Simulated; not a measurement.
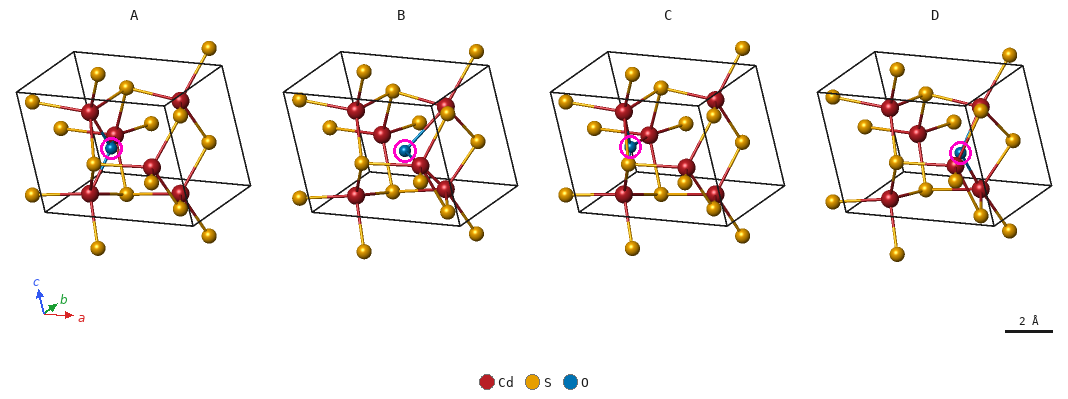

4 geometries from a converged minimum-energy path of a defect cell of composition Cd6S6O (13 atoms in the cell), shuffled. Style: ball-and-stick. Shown: the simulation cell (origin moved), slightly off an axis. The moving atom is ringed, with any periodic copies. Bonds to atoms that aren't drawn are left out.

The calculation used DFT PBE, scalar-relativistic, plane waves, PAW. Settings: plane-wave cutoff 420 eV; k-point mesh 2 × 2 × 2; Gaussian smearing 0.02 eV; 5 movable images; climbing image.

Question: One of them is the converged climbing image. Which?

Answer: B. In order along the path, whose images run from 0 to 6: D (image 1, +0.15 eV), B (image 3, +0.97 eV), A (image 5, +0.12 eV), C (image 6, 0.00 eV). The O atom travels furthest, 3.42 Å from end to end, along −a, on a straight line. At the highest image its nearest neighbour (Cd) is 2.61 Å away, against 2.14 Å at the start, and the surrounding atoms stand up to 0.17 Å off the mean of their end positions.

Limits of the set-up: the k-point mesh is coarse for a cell with partly filled bands; the periodic images lie only 6.8 Å apart, so the values are limited by the cell's size.

The run took 3.8 min on 4 threads of AMD EPYC (Zen 3), with other jobs on the host, peak memory 1.9 GiB.
